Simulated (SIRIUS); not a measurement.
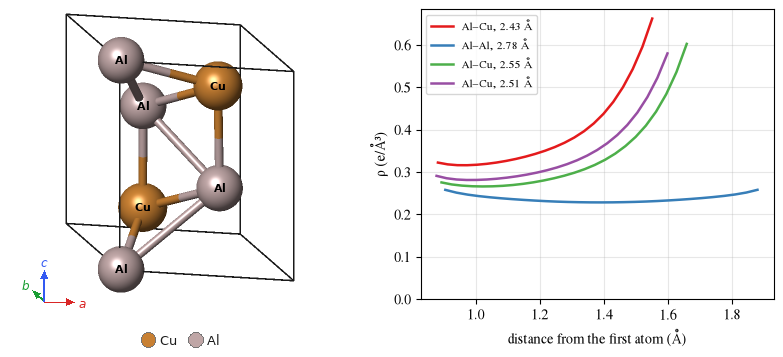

Figure. Al₃Cu₂. Total electron density along straight lines between neighbouring atoms. The curves leave out the atomic cores. The structure is drawn too.

Space group P1; a cell that goes back to a database of computed crystals (as listed there, or changed since), not necessarily the ambient phase; not relaxed (largest force 0.6 eV/Å).

Theory: Kohn-Sham DFT of a periodic cell, PBEsol, all-electron FP-LAPW (SIRIUS).

The calculation treats all electrons.

Input file:

```
{
  "control": {
    "processing_unit": "cpu",
    "std_evp_solver_name": "lapack",
    "gen_evp_solver_name": "lapack",
    "verbosity": 2,
    "print_forces": true,
    "ortho_rf": true,
    "use_second_variation": true,
    "rmt_max": 3.0,
    "num_bands_to_print": 24,
    "save_wf": true
  },
  "parameters": {
    "electronic_structure_method": "full_potential_lapwlo",
    "xc_functionals": ["XC_GGA_X_PBE_SOL", "XC_GGA_C_PBE_SOL"],
    "core_relativity": "dirac",
    "valence_relativity": "iora",
    "num_fv_states": 50,
    "smearing": "fermi_dirac",
    "smearing_width": 0.0018374661,
    "pw_cutoff": 20,
    "gk_cutoff": 3.89,
    "lmax_apw": 10,
    "lmax_rho": 8,
    "lmax_pot": 8,
    "num_mag_dims": 0,
    "auto_rmt": 0,
    "ngridk": [8, 8, 6],
    "shiftk": [0, 0, 0],
    "num_dft_iter": 80,
    "energy_tol": 1e-07,
    "density_tol": 1e-05,
    "use_symmetry": true
  },
  "settings": {"tol_ne": 1e-10},
  "iterative_solver": {"type": "exact"},
  "mixer": {"type": "anderson", "beta": 0.5, "max_history": 8},
  "unit_cell": {
    "lattice_vectors": [[7.7326679088, 0.0, 0.0], [-3.8663339544, 6.696686848, 0.0], [0.0, 0.0, 9.4349843439]],
    "atom_types": ["Al", "Cu"],
    "atom_files": {"Al": "Al.json", "Cu": "Cu.json"},
    "atoms": {
      "Al": [[0.659973, 0.322899, 0.65487], [0.342228, 0.663317, 0.350388], [0.018126, 0.004946, -0.000201]],
      "Cu": [[0.669786, 0.33182, 0.167677], [0.328612, 0.663543, 0.841052]]
    }
  }
}
```

Command:

```sh
OMP_NUM_THREADS=1 sirius.scf --input=sirius_start.json --output=start.json
OMP_NUM_THREADS=1 sirius.scf --input=sirius.json --output=output.json --task=1
```

Below, planes, directions and counts refer to the conventional cell (a = 4.09 Å, b = 4.09 Å, c = 4.99 Å, α = 90.00°, β = 90.00°, γ = 120.00°).

### What can be read from the curves?

Al–Cu (2.43 Å): ρ at the midpoint is about 0.35 e/Å³.
Al–Al (2.78 Å): ρ at the midpoint is about 0.23 e/Å³.
Al–Cu (2.55 Å): the density is about 0.29 e/Å³ at the midpoint.
Al–Cu (2.51 Å): ρ at the midpoint is about 0.31 e/Å³.

Cost: the PBEsol single point behind this (5 atoms in its input) needed 25 min of wall time on one thread of Arm Neoverse V2. The host was shared with other jobs.
